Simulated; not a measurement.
System: Ti₃Si, space group P6_3/mmc (No. 194).

Starting cell:
```xyz
8
Lattice="5.6286 0.0000 0.0000 -2.8143 4.8745 0.0000 0.0000 0.0000 4.5039" Properties=species:S:1:pos:R:3 pbc="T T T"
Ti    1.4509    0.8377    3.3780
Ti    4.1777    0.8377    3.3780
Ti    2.8143    3.1991    3.3780
Ti    1.3634    4.0368    1.1260
Ti   -1.3634    4.0368    1.1260
Ti    0.0000    1.6753    1.1260
Si    0.0000    3.2497    3.3780
Si    2.8143    1.6248    1.1260
```

How it was computed, with an electronic-structure code: homogeneous strain of a crystal along one Voigt pattern with engineering shear, fractional coordinates fixed, by plane-wave density functional theory with PAW datasets, free energies less that of the undisturbed cell; scalar-relativistic. Level: r2SCAN, no spin polarisation.

| setting | value |
| --- | --- |
| wave cutoff | 500 eV |
| k mesh | 12×12×10 |
| occupations | Gaussian |
| smearing width | 0.15 eV |
| k shift | (0, 0, 0) (mesh steps) |
| start | relaxed |
| strain pattern | (0, 0, 1, 0, 0, 0) (xx yy zz yz xz xy with engineering shear) |

Describe the result: the energy change and tensile stress summed over the strain pattern against strain. The strain takes the values −0.100, −0.050, 0.000, 0.025, 0.075.

The energy rises on both sides of the starting structure, which is therefore the lowest of these points. The energy change is 155 meV/atom at strain −0.100 and 62 meV/atom at 0.075; the lowest computed point is at strain 0.000 (0 meV/atom). The tensile stress summed over the strain pattern rises from −34.1 GPa at strain −0.100 to 15.8 GPa at 0.075, and changes sign near 0.000.

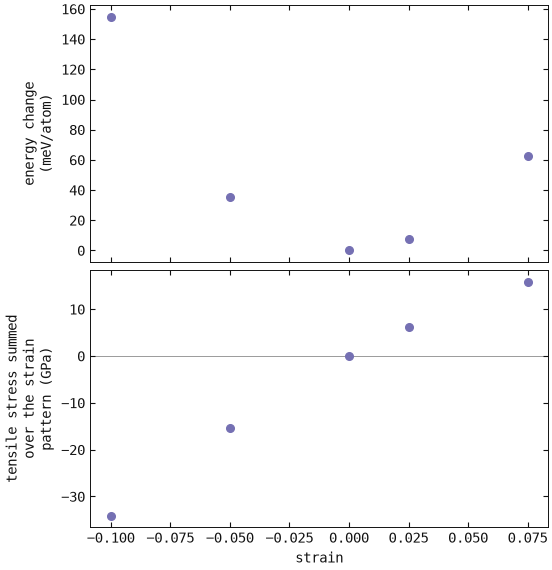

Timing: 5 of the runs behind this (r2SCAN single point; inputs of 8 atoms) took 34 to 42 s of wall time each (median 36 s), on 2 threads of Arm Neoverse V2. Launch command: `dft run input.yaml --threads 2 --pin off --max-ram 5120MiB --backend cpu --events-out ev --progress --plain --runs-dir out`. The hosts were shared, and the program was a development build.
